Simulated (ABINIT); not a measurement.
Single-point calculation, with input and output: NiSi2

System: NiSi2 (Fm-3m, 3 atoms in the cell).
Method: Kohn-Sham DFT of a periodic cell, revPBE, JTH PAW PBE v2.0, spin-polarised (ABINIT 10.8.3).

The structure derives from an entry of the Crystallography Open Database.

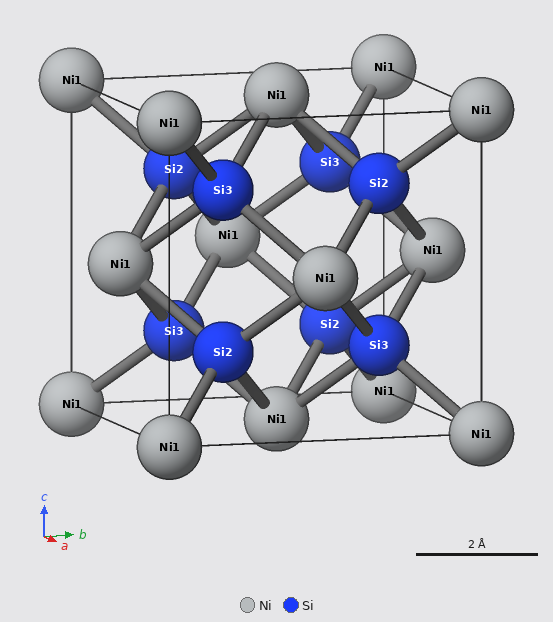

*The structure (ball-and-stick view of the cell 4 times as large as that of the calculation, set on its symmetry axes, seen slightly off an axis; atoms are numbered from 1 in the order of the input). An atom can appear more than once, as a periodic image.*

Near neighbours in the periodic cell (some may lie outside the picture): Ni has 8 Si at 2.34 Å; Si has 4 Ni at 2.34 Å.

Input file
```
# Pseudopotentials
pp_dirpath "./"
pseudos "Ni.GGA_PBE-JTH.xml, Si.GGA_PBE-JTH.xml"

# Structure
acell 3*1.0 Angstrom
rprim
     0.0000000000     2.7030000000     2.7030000000
     2.7030000000     0.0000000000     2.7030000000
     2.7030000000     2.7030000000     0.0000000000
ntypat 2
znucl 28 14
natom 3
typat 1 2 2
xred
     0.0000000000     0.0000000000     0.0000000000
     0.7500000000     0.7500000000     0.7500000000
     0.2500000000     0.2500000000     0.2500000000

# Plane-wave basis
ecut 49.0
pawecutdg 73.5
pawxcdev 0

# k points
kptopt 1
ngkpt 7 7 7
nshiftk 1
shiftk 0.0 0.0 0.0

# Exchange and correlation
ixc 14

# Bands and occupations
nband 18
occopt 3
tsmear 0.00183747

# Spin
nsppol 2
spinat
     0.0000000000     0.0000000000     1.0000000000
     0.0000000000     0.0000000000     0.0000000000
     0.0000000000     0.0000000000     0.0000000000

# SCF cycle
nstep 100
tolvrs 1.0e-9

# Output
iomode 3
prtwf 0
prteig 0
prtebands 0
prtden 1
prtvha 1
prtvclmb 1
prtpot 1
```

Hardware: 1 thread of Intel Xeon @ 2.50GHz (Skylake/Cascade Lake), 16 GiB of memory available, shared host.

Command:
```bash
abinit run.abi > log 2>&1
```

Log
```
.Version 10.8.3 of ABINIT
 Symmetries : space group Fm -3 m (#225); Bravais cF (face-center cubic)
================================================================================
 Values of the parameters that define the memory need of the present run
     intxc =       0    ionmov =       0      iscf =      17    lmnmax =      18
     lnmax =       6     mgfft =      48  mpssoang =       3    mqgrid =    3001
     natom =       3  nloc_mem =       2    nspden =       2   nspinor =       1
    nsppol =       2      nsym =      48    n1xccc =       1    ntypat =       2
    occopt =       3   xclevel =       2
       mpw =        4390          nfft =      110592          nkpt =          20
 PAW method is used; the additional fine FFT grid is defined by:
   mgfftf=        60    nfftf =    216000
================================================================================
================================================================================

--------------------------------------------------------------------------------
------------- Echo of variables that govern the present computation ------------
--------------------------------------------------------------------------------
 -outvars: echo values of preprocessed input variables --------
            acell      1.8897261259E+00  1.8897261259E+00  1.8897261259E+00 Bohr
              amu      5.86900000E+01  2.80855000E+01
             ecut      4.90000000E+01 Hartree
              ixc          14
         kptrlatt        7    0    0      0    7    0      0    0    7
          kptrlen      5.05659244E+01
            natom           3
            nband          18
            ngfft          48      48      48
          ngfftdg          60      60      60
             nkpt          20
           nspden           2
           nsppol           2
            nstep         100
             nsym          48
           ntypat           2
           occopt           3
        pawecutdg      7.35000000E+01 Hartree
         pawxcdev           0
        prtebands           0
           prteig           0
           prtpot           1
         prtvclmb           1
           prtvha           1
            prtwf           0
            rprim      0.0000000000E+00  2.7030000000E+00  2.7030000000E+00
                       2.7030000000E+00  0.0000000000E+00  2.7030000000E+00
                       2.7030000000E+00  2.7030000000E+00  0.0000000000E+00
          spgroup         225
           spinat      0.0000000000E+00  0.0000000000E+00  1.0000000000E+00
                       0.0000000000E+00  0.0000000000E+00  0.0000000000E+00
                       0.0000000000E+00  0.0000000000E+00  0.0000000000E+00
           tolvrs      1.00000000E-09
           tsmear      1.83747000E-03 Hartree
            typat      1  2  2
           useylm           1
           xangst      0.0000000000E+00  0.0000000000E+00  0.0000000000E+00
                       4.0545000000E+00  4.0545000000E+00  4.0545000000E+00
                       1.3515000000E+00  1.3515000000E+00  1.3515000000E+00
            xcart      0.0000000000E+00  0.0000000000E+00  0.0000000000E+00
                       7.6618945775E+00  7.6618945775E+00  7.6618945775E+00
                       2.5539648592E+00  2.5539648592E+00  2.5539648592E+00
             xred      0.0000000000E+00  0.0000000000E+00  0.0000000000E+00
                       7.5000000000E-01  7.5000000000E-01  7.5000000000E-01
                       2.5000000000E-01  2.5000000000E-01  2.5000000000E-01
            znucl       28.00000   14.00000

================================================================================

 chkinp: Checking input parameters for consistency.

================================================================================
== DATASET  1 ==================================================================

--- !DatasetInfo
iteration_state: {dtset: 1, }
dimensions: {natom: 3, nkpt: 20, mband: 18, nsppol: 2, nspinor: 1, nspden: 2, mpw: 4390, }
cutoff_energies: {ecut:  49.0, pawecutdg:  73.5, }
electrons: {nelect:   2.60000000E+01, charge:   0.00000000E+00, occopt:   3.00000000E+00, tsmear:   1.83747000E-03, }
meta: {optdriver: 0, ionmov: 0, optcell: 0, iscf: 17, paral_kgb: 0, }
...

 Exchange-correlation functional for the present dataset will be:
  GGA: revPBE functional - ixc=14
  Zhang and Yang, PRL 80, 890 (1998)

 Real(R)+Recip(G) space primitive vectors, cartesian coordinates (Bohr,Bohr^-1):
 R(1)=  0.0000000  5.1079297  5.1079297  G(1)= -0.0978870  0.0978870  0.0978870
 R(2)=  5.1079297  0.0000000  5.1079297  G(2)=  0.0978870 -0.0978870  0.0978870
 R(3)=  5.1079297  5.1079297  0.0000000  G(3)=  0.0978870  0.0978870 -0.0978870
 Unit cell volume ucvol=  2.6654144E+02 bohr^3
 Angles (23,13,12)=  6.00000000E+01  6.00000000E+01  6.00000000E+01 degrees

 Coarse grid specifications (used for wave-functions):

 getcut: wavevector=  0.0000  0.0000  0.0000  ngfft=  48  48  48
         ecut(hartree)=     49.000   => boxcut(ratio)=   2.10872

 Fine grid specifications (used for densities):

 getcut: wavevector=  0.0000  0.0000  0.0000  ngfft=  60  60  60
         ecut(hartree)=     73.500   => boxcut(ratio)=   2.15220

--- Pseudopotential description ------------------------------------------------
- pspini: atom type   1  psp file is ./Ni.GGA_PBE-JTH.xml
 Pseudopotential format is: paw10
 basis_size (lnmax)=  6 (lmn_size= 18), orbitals=   0   0   1   1   2   2
 Spheres core radius: rc_sph= 1.81432190
 Shapefunction is SIN type: shapef(r)=[sin(pi*r/rshp)/(pi*r/rshp)]**2
 Radius for shape functions =  1.60094920
 Compensation charge density is not taken into account in XC energy/potential

- pspini: atom type   2  psp file is ./Si.GGA_PBE-JTH.xml
 Pseudopotential format is: paw10
 basis_size (lnmax)=  4 (lmn_size=  8), orbitals=   0   0   1   1
 Spheres core radius: rc_sph= 1.90944987
 Shapefunction is BESSEL type: shapef(r,l)=aa(1,l)*jl(q(1,l)*r)+aa(2,l)*jl(q(2,l)*r)
 Radius for shape functions =  1.60149249
 Compensation charge density is not taken into account in XC energy/potential

   8.17877019E+02                                ecore*ucvol(ha*bohr**3)
--------------------------------------------------------------------------------

================================================================================

--- !BeginCycle
iteration_state: {dtset: 1, }
solver: {iscf: 17, nstep: 100, nline: 4, wfoptalg: 10, }
tolerances: {tolvrs: 1.00E-09, }
...

     iter   Etot(hartree)      deltaE(h)  residm     nres2   difmagsph maxmagsph
 ETOT  1  -175.19326959251    -1.752E+02 1.190E+01 1.227E+02 3.033E-01 3.033E-01
 ETOT  2  -179.17451618276    -3.981E+00 7.712E-02 6.229E+02 2.686E-01 3.471E-02
 ETOT  3  -178.79756947926     3.769E-01 5.755E-02 6.198E+01 5.859E-02 9.329E-02
 ETOT  4  -178.75554448725     4.202E-02 1.860E-02 6.195E+00 2.080E-02 1.141E-01
 ETOT  5  -178.74932404278     6.220E-03 5.513E-03 7.839E-01 5.432E-02 5.977E-02
 ETOT  6  -178.75335639777    -4.032E-03 5.037E-03 7.678E+00 4.479E-02 1.498E-02
 ETOT  7  -178.75118812886     2.168E-03 7.065E-03 2.949E+00 3.120E-02 1.622E-02
 ETOT  8  -178.75069659067     4.915E-04 9.945E-04 6.090E-02 1.217E-02 4.043E-03
 ETOT  9  -178.75101928403    -3.227E-04 2.446E-03 2.712E-02 5.650E-03 1.607E-03
 ETOT 10  -178.75105314825    -3.386E-05 6.446E-04 1.173E-02 2.481E-03 8.739E-04
 ETOT 11  -178.75106126906    -8.121E-06 6.061E-04 1.988E-04 4.228E-04 1.297E-03
 ETOT 12  -178.75106866597    -7.397E-06 4.584E-04 2.435E-04 9.614E-04 3.353E-04
 ETOT 13  -178.75107093943    -2.273E-06 4.489E-04 2.415E-05 1.085E-04 2.268E-04
 ETOT 14  -178.75107206495    -1.126E-06 2.907E-04 7.269E-06 4.793E-05 1.789E-04
 ETOT 15  -178.75107266246    -5.975E-07 2.796E-04 1.084E-06 1.518E-04 2.703E-05
 ETOT 16  -178.75107299957    -3.371E-07 1.645E-04 2.069E-06 2.992E-06 3.002E-05
 ETOT 17  -178.75107319896    -1.994E-07 1.572E-04 1.453E-07 1.524E-05 1.478E-05
 ETOT 18  -178.75107331789    -1.189E-07 8.707E-05 6.699E-07 4.292E-06 1.049E-05
 ETOT 19  -178.75107338948    -7.159E-08 8.316E-05 2.229E-07 7.664E-07 9.724E-06
 ETOT 20  -178.75107343282    -4.334E-08 4.453E-05 5.071E-07 4.001E-07 9.324E-06
 ETOT 21  -178.75107345913    -2.631E-08 4.266E-05 1.631E-07 1.989E-05 1.057E-05
 ETOT 22  -178.75107347513    -1.600E-08 2.243E-05 3.147E-07 3.911E-06 1.448E-05
 ETOT 23  -178.75107348495    -9.817E-09 2.156E-05 1.941E-07 1.271E-06 1.321E-05
 ETOT 24  -178.75107349093    -5.984E-09 1.122E-05 3.437E-07 8.249E-07 1.238E-05
 ETOT 25  -178.75107349458    -3.650E-09 1.082E-05 2.520E-07 3.176E-07 1.270E-05
 ETOT 26  -178.75107349687    -2.290E-09 5.596E-06 3.907E-07 3.197E-06 9.502E-06
 ETOT 27  -178.75107349823    -1.354E-09 5.430E-06 2.418E-07 5.105E-06 4.396E-06
 ETOT 28  -178.75107349909    -8.606E-10 2.792E-06 3.003E-07 6.512E-07 3.745E-06
 ETOT 29  -178.75107349961    -5.278E-10 2.721E-06 2.812E-07 4.870E-07 3.258E-06
 ETOT 30  -178.75107349994    -3.201E-10 1.394E-06 2.929E-07 7.869E-07 4.045E-06
 ETOT 31  -178.75107350012    -1.874E-10 1.363E-06 2.175E-07 1.052E-06 2.993E-06
 ETOT 32  -178.75107350024    -1.128E-10 6.986E-07 2.325E-07 9.303E-07 3.923E-06
 ETOT 33  -178.75107350031    -7.702E-11 6.845E-07 1.806E-07 1.390E-07 3.784E-06
 ETOT 34  -178.75107350036    -5.122E-11 3.476E-07 1.430E-07 1.540E-06 2.244E-06
 ETOT 35  -178.75107350039    -2.515E-11 3.435E-07 1.658E-07 1.383E-07 2.382E-06
 ETOT 36  -178.75107350042    -2.939E-11 1.745E-07 1.114E-07 2.037E-06 3.453E-07
 ETOT 37  -178.75107350045    -3.308E-11 1.717E-07 1.785E-09 6.942E-07 1.039E-06
 ETOT 38  -178.75107350046    -5.826E-12 8.770E-08 1.922E-10 4.024E-07 6.371E-07

 At SCF step   38       nres2   =  1.92E-10 < tolvrs=  1.00E-09 =>converged.

 Cartesian components of stress tensor (hartree/bohr^3)
  sigma(1 1)= -1.72508117E-04  sigma(3 2)=  0.00000000E+00
  sigma(2 2)= -1.72508117E-04  sigma(3 1)=  0.00000000E+00
  sigma(3 3)= -1.72508117E-04  sigma(2 1)=  0.00000000E+00

--- !ResultsGS
iteration_state: {dtset: 1, }
comment   : Summary of ground state results
lattice_vectors:
- [  0.0000000,   5.1079297,   5.1079297, ]
- [  5.1079297,   0.0000000,   5.1079297, ]
- [  5.1079297,   5.1079297,   0.0000000, ]
lattice_lengths: [   7.22370,    7.22370,    7.22370, ]
lattice_angles: [ 60.000,  60.000,  60.000, ] # degrees, (23, 13, 12)
lattice_volume:   2.6654144E+02
convergence: {deltae: -5.826E-12, res2:  1.922E-10, residm:  8.770E-08, diffor: null, }
etotal    :  -1.78751074E+02
entropy   :   0.00000000E+00
fermie    :   3.87476262E-01
cartesian_stress_tensor: # hartree/bohr^3
- [ -1.72508117E-04,   0.00000000E+00,   0.00000000E+00, ]
- [  0.00000000E+00,  -1.72508117E-04,   0.00000000E+00, ]
- [  0.00000000E+00,   0.00000000E+00,  -1.72508117E-04, ]
pressure_GPa:   5.0754E+00
xred      :
- [  0.0000E+00,   0.0000E+00,   0.0000E+00, Ni]
- [  7.5000E-01,   7.5000E-01,   7.5000E-01, Si]
- [  2.5000E-01,   2.5000E-01,   2.5000E-01, Si]
cartesian_forces: # hartree/bohr
- [  6.86393248E-32,   6.86393248E-32,  -6.86393248E-32, ]
- [ -2.65977383E-31,  -8.57991559E-33,   8.57991559E-33, ]
- [  1.97338059E-31,  -6.00594092E-32,   6.00594092E-32, ]
force_length_stats: {min:   1.18886798E-31, max:   2.66254011E-31, mean:   1.99993874E-31, }
...

 Integrated electronic and magnetization densities in atomic spheres:
 ------------------------------------------------------------------------------------------------------------
 Radius=ratsph(iatom), smearing ratsm=  0.0000. Diff(up-dn)=approximate z local magnetic moment.
    Atom    Radius    up_density   dn_density  Total(up+dn)  Diff(up-dn)
    1 Ni   1.81432     7.981357     7.981356     15.962713     0.000001
    2 Si   1.90945     0.750786     0.750786      1.501572     0.000000
    3 Si   1.90945     0.750786     0.750786      1.501572     0.000000
 ------------------------------------------------------------------------------------------------------------
  Sum:                 9.482929     9.482928     18.965857     0.000001
 Total magnetization (from the atomic spheres):                0.000001
 Total magnetization (exact up - dn):                          0.000001

================================================================================

 ----iterations are completed or convergence reached----

 Mean square residual over all n,k,spin=   23.743E-11; max=  87.702E-09
 reduced coordinates (array xred) for    3 atoms
       0.000000000000      0.000000000000      0.000000000000
       0.750000000000      0.750000000000      0.750000000000
       0.250000000000      0.250000000000      0.250000000000
 rms dE/dt=  9.3586E-31; max dE/dt=  2.1036E-30; dE/dt below (all hartree)
    1       0.000000000000      0.000000000000      0.000000000000
    2       0.000000000000      0.000000000000      0.000000000000
    3       0.000000000000     -0.000000000000      0.000000000000

 cartesian coordinates (angstrom) at end:
    1      0.00000000000000     0.00000000000000     0.00000000000000
    2      4.05450000000000     4.05450000000000     4.05450000000000
    3      1.35150000000000     1.35150000000000     1.35150000000000

 cartesian forces (hartree/bohr) at end:
    1      0.00000000000000     0.00000000000000    -0.00000000000000
    2     -0.00000000000000    -0.00000000000000     0.00000000000000
    3      0.00000000000000    -0.00000000000000     0.00000000000000
 frms,max,avg= 1.2073011E-31 2.6597738E-31   0.000E+00  0.000E+00  0.000E+00 h/b

 cartesian forces (eV/Angstrom) at end:
    1      0.00000000000000     0.00000000000000    -0.00000000000000
    2     -0.00000000000000    -0.00000000000000     0.00000000000000
    3      0.00000000000000    -0.00000000000000     0.00000000000000
 frms,max,avg= 6.2081921E-30 1.3677107E-29   0.000E+00  0.000E+00  0.000E+00 e/A
 length scales=  1.889726125908  1.889726125908  1.889726125908 bohr
              =  1.000000000000  1.000000000000  1.000000000000 angstroms
 Fermi (or HOMO) energy (hartree) =   0.38748   Average Vxc (hartree)=  -0.42658
 Magnetization (Bohr magneton)=  6.34828977E-07
 Total spin up =  1.30000003E+01   Total spin down =  1.29999997E+01
 Eigenvalues (hartree) for nkpt=  20  k points, SPIN UP:
 kpt#   1, nband= 18, wtk=  0.00292, kpt=  0.0000  0.0000  0.0000 (reduced coord)
  -3.46139   -2.00372   -2.00372   -2.00372   -0.12184    0.19678    0.19678    0.19678
   0.25977    0.25977    0.37844    0.45134    0.45134    0.45134    0.47309    0.47309
   0.47309    0.56190
      occupation numbers for kpt#   1
   1.00000    1.00000    1.00000    1.00000    1.00000    1.00000    1.00000    1.00000
   1.00000    1.00000    0.99273    0.00000    0.00000    0.00000    0.00000    0.00000
   0.00000    0.00000
 prteigrs : prtvol=0 or 1, do not print more k-points.

 Eigenvalues (hartree) for nkpt=  20  k points, SPIN DOWN:
 kpt#   1, nband= 18, wtk=  0.00292, kpt=  0.0000  0.0000  0.0000 (reduced coord)
  -3.46139   -2.00372   -2.00372   -2.00372   -0.12184    0.19678    0.19678    0.19678
   0.25977    0.25977    0.37844    0.45134    0.45134    0.45134    0.47309    0.47309
   0.47309    0.56190
      occupation numbers for kpt#   1
   1.00000    1.00000    1.00000    1.00000    1.00000    1.00000    1.00000    1.00000
   1.00000    1.00000    0.99273    0.00000    0.00000    0.00000    0.00000    0.00000
   0.00000    0.00000
 prteigrs : prtvol=0 or 1, do not print more k-points.

--- !EnergyTerms
iteration_state     : {dtset: 1, }
comment             : Components of total free energy in Hartree
kinetic             :  3.21713601855516E+01
hartree             :  6.48174624133020E+01
xc                  : -1.15658632074648E+01
Ewald energy        : -9.28967318822433E+01
psp_core            :  3.06847981235476E+00
local_psp           : -1.72192333440255E+02
PAW spherical_terms : -2.15319234682987E+00
internal            : -1.78750818465585E+02
'-kT*entropy'       : -2.54049914425132E-04
total_energy        : -1.78751072515499E+02
total_energy_eV     : -4.86406447610260E+03
...

--- !EnergyTermsDC
iteration_state     : {dtset: 1, }
comment             : '"Double-counting" decomposition of free energy'
band_energy         : -1.52661594608819E+01
Ewald energy        : -9.28967318822433E+01
psp_core            :  3.06847981235476E+00
xc_dc               : -6.41580271857624E+01
PAW spherical_terms : -9.49838073400959E+00
internal            : -1.78750819450542E+02
'-kT*entropy'       : -2.54049914425132E-04
total_energy_dc     : -1.78751073500457E+02
total_energy_dc_eV  : -4.86406450290467E+03
...

--- !EnergyTermsWithPAWCore
iteration_state     : {dtset: 1, }
comment             : 'Components of total free energy, including PAW core contributions'
Total energy        : -2.10119702859751E+03
Total energy DC     : -2.10119702958247E+03
Total energy (eV)   : -5.71764839240744E+04
Total energy DC (eV): -5.71764839508765E+04
...

 Cartesian components of stress tensor (hartree/bohr^3)
  sigma(1 1)= -1.72508117E-04  sigma(3 2)=  0.00000000E+00
  sigma(2 2)= -1.72508117E-04  sigma(3 1)=  0.00000000E+00
  sigma(3 3)= -1.72508117E-04  sigma(2 1)=  0.00000000E+00

-Cartesian components of stress tensor (GPa)         [Pressure=  5.0754E+00 GPa]
- sigma(1 1)= -5.07536402E+00  sigma(3 2)=  0.00000000E+00
- sigma(2 2)= -5.07536402E+00  sigma(3 1)=  0.00000000E+00
- sigma(3 3)= -5.07536402E+00  sigma(2 1)=  0.00000000E+00

== END DATASET(S) ==============================================================
================================================================================

 -outvars: echo values of variables after computation  --------
            acell      1.8897261259E+00  1.8897261259E+00  1.8897261259E+00 Bohr
           etotal     -1.7875107350E+02
            fcart      6.8639324756E-32  6.8639324756E-32 -6.8639324756E-32
                      -2.6597738343E-31 -8.5799155944E-33  8.5799155944E-33
                       1.9733805867E-31 -6.0059409161E-32  6.0059409161E-32
            rprim      0.0000000000E+00  2.7030000000E+00  2.7030000000E+00
                       2.7030000000E+00  0.0000000000E+00  2.7030000000E+00
                       2.7030000000E+00  2.7030000000E+00  0.0000000000E+00
           strten     -1.7250811674E-04 -1.7250811674E-04 -1.7250811674E-04
                       0.0000000000E+00  0.0000000000E+00  0.0000000000E+00
           xangst      0.0000000000E+00  0.0000000000E+00  0.0000000000E+00
                       4.0545000000E+00  4.0545000000E+00  4.0545000000E+00
                       1.3515000000E+00  1.3515000000E+00  1.3515000000E+00
             xred      0.0000000000E+00  0.0000000000E+00  0.0000000000E+00
                       7.5000000000E-01  7.5000000000E-01  7.5000000000E-01
                       2.5000000000E-01  2.5000000000E-01  2.5000000000E-01
 Calculation completed.
```

Summary

| quantity | value |
| --- | --- |
| outcome | converged |
| space group (tolerance 0.01 Å) | Fm-3m (225) |
| electrons treated | 26 |
| free energy | −4864.0645 eV |
| Fermi energy | 10.544 eV |
| gap on the k-point mesh | none (metallic) |
| net moment of the cell | 0.00 μB |
| pressure | 5.08 GPa |
| largest force (length of the vector) | under 0.001 eV/Å |
| wall time | 7.7 min |
| peak memory | 0.31 GiB |

Remarks

The cell is under a pressure of 5.1 GPa at this level, so it is not at its volume of zero pressure.
